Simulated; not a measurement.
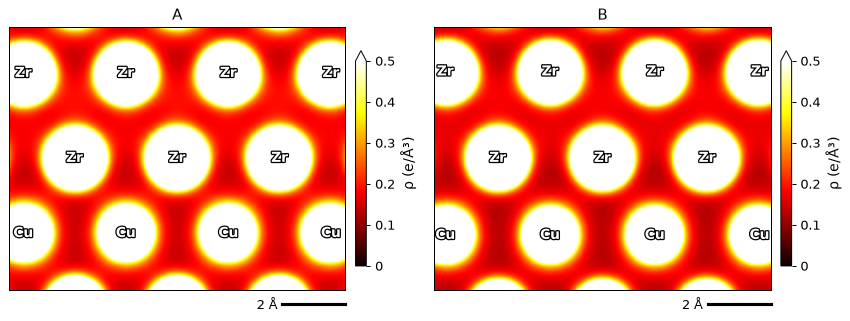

Zr2Cu. The valence electron density of two cells that differ in size, on the (111) plane of each (indices in the axes of the calculation cell), at one length scale and on one colour scale; one has 20.1 and the other 21.4 Å³ an atom.

All numbers below come from DFT PBE, scalar-relativistic, plane waves, PAW.

Core electrons are frozen (PAW), and the valence fields are smoothed inside the atomic spheres.

Which is the denser cell? Describe the effect of the change.

Panel A is the smaller cell, by 6 % in volume. From the larger cell to the smaller, the shortest Zr–Zr contact goes from 3.22 to 3.16 Å, and the density at its midpoint from 0.17 to 0.18 e/Å³; Zr–Cu goes from 2.96 to 2.89 Å, and the density at its midpoint from 0.18 to 0.2 e/Å³; the pressure goes from −9 to −3.0 GPa.

Run times: of two timed runs behind this (PBE fixed-volume relaxation; inputs of 3 atoms), the shorter took 1.7 min of wall time and the longer 1.8 min, on one thread of Intel Xeon 6975P-C (Granite Rapids). The hosts were shared, so the times are rough. The program was a development build.
